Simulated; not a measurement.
Zr₁₆Se₄₇Cl: single-point calculation (part 2 of 2)

Zr₁₆Se₄₇Cl (defect cell, 64 atoms in the cell); DFT PBE, scalar-relativistic, plane waves, PAW, spin-polarised; cutoff 420 eV, 1×1×1 k-mesh, Gaussian smearing of 0.05 eV, collinear spins. The structure derives from an entry of the Crystallography Open Database.

Output, continued
```
--- Forces (eV/Å), atoms counted from 1 ---
  atom   1  Zr     0.00316258     0.00113560     0.00338200
  atom   2  Zr     0.01567951    -0.00426079     0.00111163
  atom   3  Zr     0.01101862     0.00921727     0.00182750
  atom   4  Zr     0.04585953     0.00202171     0.00277939
  atom   5  Zr     0.01802811     0.00460002    -0.00485331
  atom   6  Zr     0.01632231     0.01295114     0.00163485
  atom   7  Zr     0.01274031    -0.00623747     0.00231441
  atom   8  Zr     0.00908526     0.00564021    -0.00021698
  atom   9  Zr    -0.01563512    -0.00111867    -0.00446857
  atom  10  Zr    -0.01576231    -0.00963827     0.00076818
  atom  11  Zr    -0.01372164    -0.01749107    -0.00576600
  atom  12  Zr    -0.01042637    -0.00230060     0.00080015
  atom  13  Zr    -0.01270137    -0.00708334     0.00251398
  atom  14  Zr    -0.01177528    -0.00537858     0.00126893
  atom  15  Zr    -0.01667705    -0.03311326    -0.01177360
  atom  16  Zr    -0.01536970    -0.00602798     0.00196875
  atom  17  Cl    -0.01308794     0.00916301     0.01513837
  atom  18  Se    -0.00479051     0.00451767     0.00438852
  atom  19  Se    -0.00284871     0.00242597     0.00717472
  atom  20  Se    -0.00301458     0.00248232     0.01116774
  atom  21  Se    -0.00062394     0.00634481     0.01281142
  atom  22  Se    -0.00352357     0.00334420     0.00520763
  atom  23  Se    -0.00152213     0.02116200     0.00561164
  atom  24  Se    -0.00000378     0.00375025     0.00451125
  atom  25  Se     0.00624632    -0.00070588    -0.00325009
  atom  26  Se     0.00107503     0.00257814    -0.00448719
  atom  27  Se     0.00109131    -0.00316400    -0.00755949
  atom  28  Se    -0.00508488    -0.00594472    -0.00264214
  atom  29  Se    -0.00139699    -0.00331392    -0.00803495
  atom  30  Se     0.00408281    -0.00304076    -0.00549634
  atom  31  Se     0.00296151     0.00059328    -0.00529349
  atom  32  Se     0.00564279    -0.00199404    -0.00824578
  atom  33  Se     0.00793626     0.00749331    -0.01454891
  atom  34  Se     0.00726872     0.00238014    -0.00815443
  atom  35  Se     0.01215859    -0.00518290    -0.00789014
  atom  36  Se     0.01285380     0.00249735    -0.01415799
  atom  37  Se     0.01520648     0.00042214    -0.01149378
  atom  38  Se     0.00547101     0.00448894    -0.01221302
  atom  39  Se     0.00792973     0.01964290    -0.00701423
  atom  40  Se     0.01131840     0.00398504    -0.00740373
  atom  41  Se    -0.00282407    -0.00224475     0.00925703
  atom  42  Se    -0.01205326     0.00194478     0.00755897
  atom  43  Se    -0.00976151    -0.00272499     0.01419484
  atom  44  Se    -0.00937107    -0.00562498     0.00829710
  atom  45  Se    -0.00864272    -0.00111044     0.01332894
  atom  46  Se    -0.01194742    -0.00507839     0.00493589
  atom  47  Se    -0.00261610     0.00370359     0.00540189
  atom  48  Se    -0.00895122    -0.00432962     0.01063075
  atom  49  Se    -0.00044865     0.00142276     0.00024546
  atom  50  Se     0.00570726     0.00442273     0.00806689
  atom  51  Se    -0.00481559    -0.00611533     0.01424294
  atom  52  Se    -0.00703494     0.00121468     0.00493032
  atom  53  Se    -0.00960175    -0.00493073     0.00555493
  atom  54  Se     0.00101053    -0.00364875     0.01079463
  atom  55  Se    -0.00128257     0.01058852     0.01531495
  atom  56  Se    -0.00818974    -0.00041513    -0.00049218
  atom  57  Se    -0.00183516    -0.00641421    -0.00911517
  atom  58  Se    -0.00073980     0.00431149    -0.01003267
  atom  59  Se     0.00119366    -0.00322789    -0.00781717
  atom  60  Se    -0.00467292    -0.00330405    -0.00733650
  atom  61  Se     0.00023741    -0.00324298    -0.00763695
  atom  62  Se     0.00434798    -0.00221577    -0.00470509
  atom  63  Se     0.00251418     0.00802245    -0.01259108
  atom  64  Se     0.00460862     0.00215519    -0.00447153
  max |Σ_I F_I| component: 2.59e-5 eV/Å
--- Band table (eV) ---
  k-point 0 ↑: bands = ["-39.7707", "-39.7661", "-39.7518", "-39.7369", "-39.5786", "-39.5732", "-39.5478", "-39.5439", "-39.5376", "-39.5371", ... 362 levels left out ..., "5.2784", "5.2841", "5.3575", "5.3896", "5.4947", "5.5332", "5.5738", "5.6207", "5.6361", "5.6486", "5.7610", "5.8054", "5.8321", "5.8571", "5.8913", "5.9331", "5.9751", "6.0270", "6.0416", "6.0949", "6.1244", "6.1440", "6.1778", "6.2091", "6.2935", "6.3830", "6.4411", "6.5763", "6.6373",
      "6.6566", "6.6717", "6.6862", "6.7112", "6.7365", "6.7431", "6.7540", "6.8054", "6.8321", "6.8568", "6.9113", "6.9422", "6.9584", "7.0101", "7.0464", "7.0896", "7.1843", "7.2095", "7.2215", "7.2468", "7.2719", "7.2824", "7.2916", "7.3204", "7.3948", "7.4463", "7.4776", "7.5620", "7.5864", "7.6028", "7.6213", "7.6489", "7.6589", "7.6953", "7.7038", "7.7327", "7.7516", "7.8636", "7.8798", "7.9305",
      "7.9593", "7.9809", "8.0028", "8.0310", "8.0802", "8.1195", "8.1273", "8.1539", "8.1563", "8.1741", "8.2410", "8.2733", "8.3209", "8.3507", "8.3881", "8.4181", "8.4355", "8.4757", "8.5142", "8.5518", "8.6003", "8.6015", "8.6550", "8.6610", "8.6827", "8.7000", "8.7117", "8.8028", "8.8463", "8.9173", "9.0291", "9.1240", "9.3015", "9.5449", "9.6679", "9.9065", "9.9121", "9.9814", "10.3032", "10.6263",
      "10.7919", "10.8684", "11.2991", "11.3327", "11.4608", "11.4671", "11.4795", "11.4952", "11.5492", "11.5592", "11.5616", "11.5859", "11.6346", "11.6633", "11.6825", "11.6968", "11.7513", "11.7541", "11.8099", "11.8375", "11.8837", "11.9100", "12.0056", "12.0102", "12.0359", "12.0482", "12.0819", "12.0871", "12.1575", "12.3009", "12.3178", "12.3387", "12.3777", "12.3944", "12.4095", "12.4120", "12.4261", "12.4347", "12.4462", "12.4546",
      "12.5250", "12.5936", "12.6268", "12.6434", "12.6827", "12.7072", "12.7604", "12.7772", "12.7843", "12.7998", "12.8500", "12.8544", "12.8966", "12.9206", "12.9589", "12.9908", "13.0389", "13.0950", "13.1293", "13.1720", "13.1795", "13.1939", "13.3258", "13.4166", "13.4345", "13.4912", "13.5125", "13.5420", "13.5552", "13.6162", "13.6972", "13.7219", "13.8139", "13.8547", "13.9234", "13.9374", "14.0618", "14.0666", "14.0879", "14.0904",
      "14.1086", "14.1342", "14.1399", "14.1709", "14.1821", "14.1954", "14.2311", "14.2706", "14.3606", "14.5042", "14.5193"]
  k-point 0 ↓: bands = ["-39.7707", "-39.7661", "-39.7518", "-39.7369", "-39.5786", "-39.5732", "-39.5478", "-39.5439", "-39.5376", "-39.5371", ... 362 levels left out ..., "5.2784", "5.2842", "5.3575", "5.3896", "5.4947", "5.5332", "5.5738", "5.6207", "5.6361", "5.6486", "5.7610", "5.8054", "5.8321", "5.8572", "5.8913", "5.9331", "5.9751", "6.0270", "6.0417", "6.0949", "6.1244", "6.1440", "6.1778", "6.2091", "6.2935", "6.3830", "6.4411", "6.5763", "6.6373",
      "6.6566", "6.6717", "6.6862", "6.7112", "6.7365", "6.7431", "6.7541", "6.8054", "6.8321", "6.8568", "6.9113", "6.9422", "6.9584", "7.0101", "7.0464", "7.0896", "7.1844", "7.2095", "7.2215", "7.2468", "7.2719", "7.2824", "7.2916", "7.3204", "7.3948", "7.4463", "7.4776", "7.5620", "7.5864", "7.6028", "7.6213", "7.6489", "7.6589", "7.6953", "7.7038", "7.7327", "7.7516", "7.8636", "7.8798", "7.9305",
      "7.9593", "7.9809", "8.0028", "8.0310", "8.0802", "8.1195", "8.1273", "8.1539", "8.1563", "8.1741", "8.2410", "8.2733", "8.3210", "8.3507", "8.3881", "8.4181", "8.4355", "8.4757", "8.5142", "8.5518", "8.6003", "8.6015", "8.6550", "8.6610", "8.6827", "8.7000", "8.7117", "8.8028", "8.8463", "8.9173", "9.0291", "9.1240", "9.3015", "9.5449", "9.6680", "9.9066", "9.9121", "9.9815", "10.3032", "10.6263",
      "10.7919", "10.8684", "11.2991", "11.3327", "11.4608", "11.4671", "11.4795", "11.4952", "11.5492", "11.5592", "11.5616", "11.5859", "11.6346", "11.6633", "11.6825", "11.6969", "11.7513", "11.7541", "11.8099", "11.8375", "11.8838", "11.9101", "12.0056", "12.0102", "12.0359", "12.0482", "12.0819", "12.0871", "12.1575", "12.3009", "12.3178", "12.3387", "12.3777", "12.3944", "12.4095", "12.4120", "12.4261", "12.4347", "12.4462", "12.4546",
      "12.5250", "12.5936", "12.6268", "12.6434", "12.6827", "12.7072", "12.7604", "12.7772", "12.7843", "12.7998", "12.8501", "12.8544", "12.8966", "12.9206", "12.9589", "12.9908", "13.0389", "13.0950", "13.1293", "13.1720", "13.1795", "13.1939", "13.3258", "13.4166", "13.4345", "13.4912", "13.5125", "13.5420", "13.5552", "13.6162", "13.6972", "13.7219", "13.8139", "13.8547", "13.9234", "13.9374", "14.0618", "14.0666", "14.0879", "14.0904",
      "14.1086", "14.1342", "14.1399", "14.1709", "14.1821", "14.1954", "14.2311", "14.2706", "14.3606", "14.5042", "14.5193"]
--- Löwdin populations: 64 sites ---
  site symbol       q [e]    m [muB]
     0     Zr     11.3176     0.0000
     1     Zr     11.3474    -0.0000
     2     Zr     11.3489     0.0000
     3     Zr     11.3156     0.0000
     4     Zr     11.3480     0.0000
     5     Zr     11.3485    -0.0000
     6     Zr     11.3484     0.0000
     7     Zr     11.3467    -0.0000
     8     Zr     11.3268     0.0000
     9     Zr     11.3480     0.0000
    10     Zr     11.3479     0.0000
    11     Zr     11.3478     0.0000
    12     Zr     11.3488     0.0000
    13     Zr     11.3476     0.0000
    14     Zr     11.3282     0.0000
    15     Zr     11.3475     0.0000
    16     Cl      7.2425     0.0000
    17     Se     16.3305     0.0000
    18     Se     16.3265     0.0000
    19     Se     16.3188     0.0000
    20     Se     16.3179     0.0000
    21     Se     16.3306     0.0000
    22     Se     16.3265     0.0000
    23     Se     16.3191     0.0000
    24     Se     16.3399     0.0000
    25     Se     16.3393     0.0000
    26     Se     16.3291     0.0000
    27     Se     16.3396     0.0000
    28     Se     16.3289     0.0000
    29     Se     16.3291     0.0000
    30     Se     16.3402     0.0000
    31     Se     16.3284     0.0000
    32     Se     16.0797     0.0000
    33     Se     16.0889     0.0000
    34     Se     16.0686     0.0000
    35     Se     16.0892     0.0000
    36     Se     16.0786     0.0000
    37     Se     16.0874     0.0000
    38     Se     16.0678     0.0000
    39     Se     16.0828     0.0000
    40     Se     16.0997     0.0000
    41     Se     16.0836     0.0000
    42     Se     16.0879     0.0000
    43     Se     16.0818     0.0000
    44     Se     16.0885     0.0000
    45     Se     16.0893     0.0000
    46     Se     16.0983     0.0000
    47     Se     16.0918     0.0000
    48     Se     16.0769     0.0000
    49     Se     16.0828     0.0000
    50     Se     16.0639     0.0000
    51     Se     16.0795     0.0000
    52     Se     16.0726     0.0000
    53     Se     16.0826     0.0000
    54     Se     16.0642     0.0000
    55     Se     16.0864     0.0000
    56     Se     16.0751     0.0000
    57     Se     16.0963     0.0000
    58     Se     16.0840     0.0000
    59     Se     16.0957     0.0000
    60     Se     16.0842     0.0000
    61     Se     16.0839     0.0000
    62     Se     16.0758     0.0000
    63     Se     16.0844     0.0000
  spilling = 0.002836 (of n_electrons = 951.000000)
--- Bader charges: 64 sites ---
  site symbol  charge [e]  shift [e]    m [muB]
     0     Zr      1.8615     0.0007     0.0000
     1     Zr      1.8462     0.0007     0.0000
     2     Zr      1.8452     0.0007     0.0000
     3     Zr      1.8629     0.0007     0.0000
     4     Zr      1.8452     0.0007     0.0000
     5     Zr      1.8456     0.0007     0.0000
     6     Zr      1.8457     0.0007     0.0000
     7     Zr      1.8460     0.0007     0.0000
     8     Zr      1.8617     0.0008     0.0000
     9     Zr      1.8452     0.0007     0.0000
    10     Zr      1.8418     0.0007     0.0000
    11     Zr      1.8452     0.0007     0.0000
    12     Zr      1.8415     0.0007     0.0000
    13     Zr      1.8453     0.0007     0.0000
    14     Zr      1.8607     0.0008     0.0000
    15     Zr      1.8453     0.0007     0.0000
    16     Cl     -0.7220     0.0001     0.0000
    17     Se     -0.9689     0.0003     0.0000
    18     Se     -0.9621     0.0003     0.0000
    19     Se     -0.9662     0.0003     0.0000
    20     Se     -0.9614     0.0003     0.0000
    21     Se     -0.9687     0.0003     0.0000
    22     Se     -0.9616     0.0003     0.0000
    23     Se     -0.9666     0.0003     0.0000
    24     Se     -0.9716     0.0003     0.0000
    25     Se     -0.9726     0.0003     0.0000
    26     Se     -0.9654     0.0003     0.0000
    27     Se     -0.9724     0.0003     0.0000
    28     Se     -0.9655     0.0003     0.0000
    29     Se     -0.9647     0.0003     0.0000
    30     Se     -0.9719     0.0003     0.0000
    31     Se     -0.9644     0.0003     0.0000
    32     Se     -0.4411     0.0002     0.0000
    33     Se     -0.4498     0.0002     0.0000
    34     Se     -0.4421     0.0002     0.0000
    35     Se     -0.4488     0.0002     0.0000
    36     Se     -0.4431     0.0002     0.0000
    37     Se     -0.4494     0.0002     0.0000
    38     Se     -0.4420     0.0003     0.0000
    39     Se     -0.4450     0.0002     0.0000
    40     Se     -0.4553     0.0002     0.0000
    41     Se     -0.4451     0.0002     0.0000
    42     Se     -0.4487     0.0002     0.0000
    43     Se     -0.4439     0.0002     0.0000
    44     Se     -0.4493     0.0002     0.0000
    45     Se     -0.4528     0.0002     0.0000
    46     Se     -0.4544     0.0002     0.0000
    47     Se     -0.4549     0.0002     0.0000
    48     Se     -0.4424     0.0002     0.0000
    49     Se     -0.4517     0.0002     0.0000
    50     Se     -0.4439     0.0003     0.0000
    51     Se     -0.4464     0.0002     0.0000
    52     Se     -0.4440     0.0003     0.0000
    53     Se     -0.4506     0.0002     0.0000
    54     Se     -0.4445     0.0003     0.0000
    55     Se     -0.4501     0.0002     0.0000
    56     Se     -0.4456     0.0002     0.0000
    57     Se     -0.4587     0.0002     0.0000
    58     Se     -0.4542     0.0003     0.0000
    59     Se     -0.4588     0.0002     0.0000
    60     Se     -0.4543     0.0003     0.0000
    61     Se     -0.4512     0.0002     0.0000
    62     Se     -0.4448     0.0002     0.0000
    63     Se     -0.4522     0.0002     0.0000
  estimated error of the sums over rays = 7.2e-4 e
```

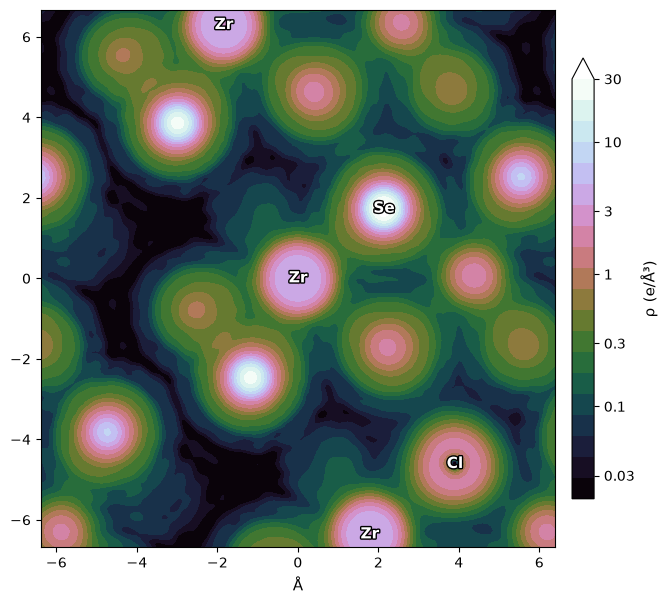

Figure 1. Valence charge density (pseudo) on the (100) plane of the calculation cell. Atoms in the plane: Zr, Cl and Se. Zr–Cl (2.75 Å): the density is about 0.26 e/Å³ at the midpoint. Zr–Se (2.75 Å): ρ is about 0.36 e/Å³ halfway. Away from the nuclei the density in this plane falls to 0.004 e/Å³ at its lowest. The fields are those of the smooth PAW valence density.

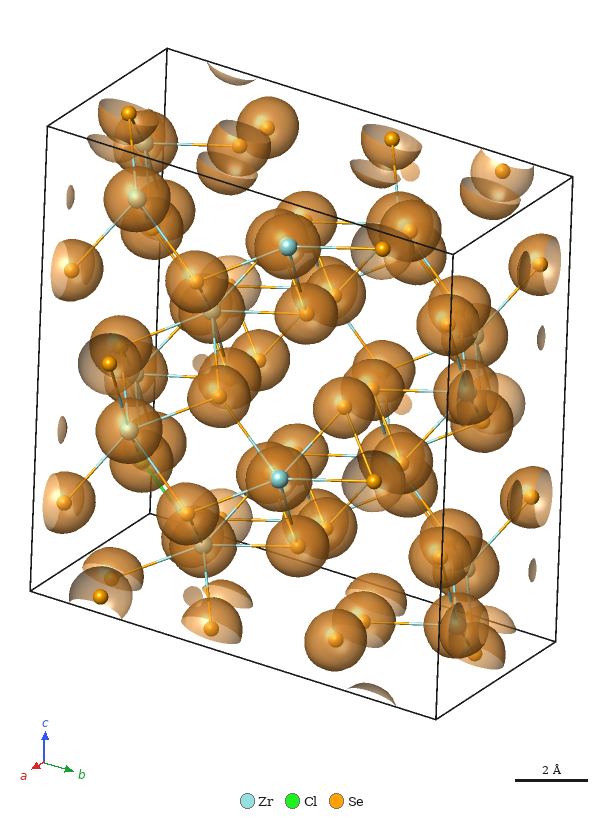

Figure 2. Isosurface of the valence electron density at 0.8 e/Å³ (orange), seen slightly off an axis. Sticks mark near contacts. The outline is the calculation cell. At this value the density breaks into separate islands; it holds about 70 % of the electrons treated as valence (semicore included). It is pinched off along the Se–Se (2.39 Å), Zr–Se (2.70 Å), Zr–Cl (2.74 Å) and Zr–Se (2.74 Å) contacts. On the grid the lowest density along these lines, outside the cores, is 0.6 e/Å³ (Se–Se, 2.39 Å), 0.37 e/Å³ (Zr–Se, 2.70 Å), 0.26 e/Å³ (Zr–Cl, 2.74 Å) and 0.34 e/Å³ (Zr–Se, 2.74 Å).

Results in brief

```json
{"quantity": "outcome", "value": "converged"}
{"quantity": "electrons treated", "value": "951"}
{"quantity": "free energy", "value": "−325135.7370 eV"}
{"quantity": "Fermi energy", "value": "9.668 eV"}
{"quantity": "gap on the k-point mesh", "value": "none (metallic)"}
{"quantity": "net moment of the cell", "value": "0.00 μB"}
{"quantity": "integrated absolute moment", "value": "0.00 μB"}
{"quantity": "largest force (length of the vector)", "value": "0.046 eV/Å"}
{"quantity": "hardware", "value": "8 threads of Arm Neoverse N1, 98 GiB of memory available, shared host"}
{"quantity": "wall time", "value": "8.2 min (CPU time 64 min)"}
{"quantity": "peak memory", "value": "4.4 GiB"}
```

Notes

The program warns: starting moments were lost or changed. The k-point mesh may be coarse for a cell of this size, so the results may not be converged.
